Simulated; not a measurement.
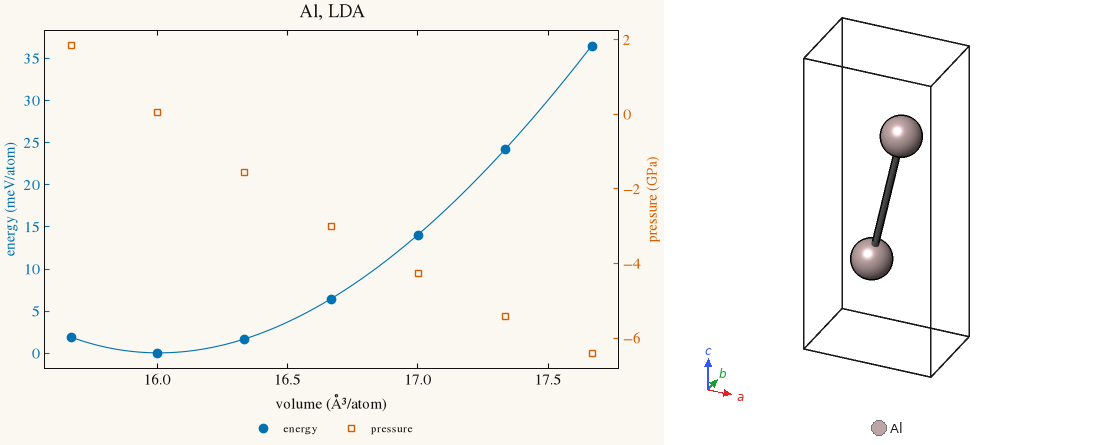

Energy and pressure against volume for Al, space group P6_3/mmc (No. 194). The conventional cell is drawn beside the plot.

A third-order Birch–Murnaghan fit gives V0 = 16.01 Å³/atom, B0 = 81.3 GPa and B′ = 4.5. The energy is 1.90 meV/atom at volume 15.67 Å³/atom and 36.46 meV/atom at 17.67 Å³/atom; the lowest computed point is at volume 16.00 Å³/atom (0.00 meV/atom). The pressure falls from 1.83 GPa at volume 15.67 Å³/atom to −6.41 GPa at 17.67 Å³/atom, and changes sign near 16.01 Å³/atom.

Computed with an electronic-structure code: all-electron LAPW DFT, no spin polarisation; energies at scaled volumes of the given cell, shape and fractions fixed, counted from the fit's minimum, third-order Birch-Murnaghan fit. Level: LDA.

```tsv
setting	value
k mesh	11×11×6
occupations	Fermi–Dirac
smearing width	0.05 eV
potentials	all electron LAPW, scalar relativistic
program settings	basis error eV/atom 0.001
```

Cell as given: a = 2.812 Å, b = 2.812 Å, c = 4.867 Å, α = 90.00°, β = 90.00°, γ = 120.00°; 2 atoms.

Limits of the calculation: the atomic fractions, and in a volume scan the shape, are frozen while scaling, which makes layered, chain and framework solids too stiff.

A run of the LDA equation of state behind this (2 atoms in its input) took 30 s (wall time) on one thread of Intel Xeon at 2.7 GHz. The host was shared, and the program was a development build.
